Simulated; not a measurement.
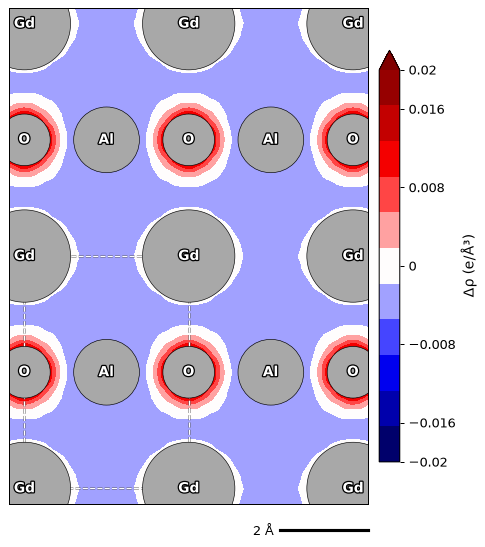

GdAlO$_{3}$. Difference of the valence pseudo-densities of two functionals at the same geometry, on the (110) plane of the calculation cell: PBE less PBEsol.

Space group Pm-3m; a structure taken from a database or generated by program, which may or may not match a known phase; spin-polarised.

Both computed with an electronic-structure code (plane waves, PAW), on the same k-point mesh. Grey discs cover the atomic cores.

What does the difference map show?

Against PBEsol, PBE gives more density around O (+0.004 e/Å³ on average at 0.7 Å from the nucleus).

Time and hardware: of two timed runs behind this, the shorter took 10 s of wall time and the longer 30 s, on one thread of AMD EPYC 9R45 (Zen 5). Shared hosts; development build.
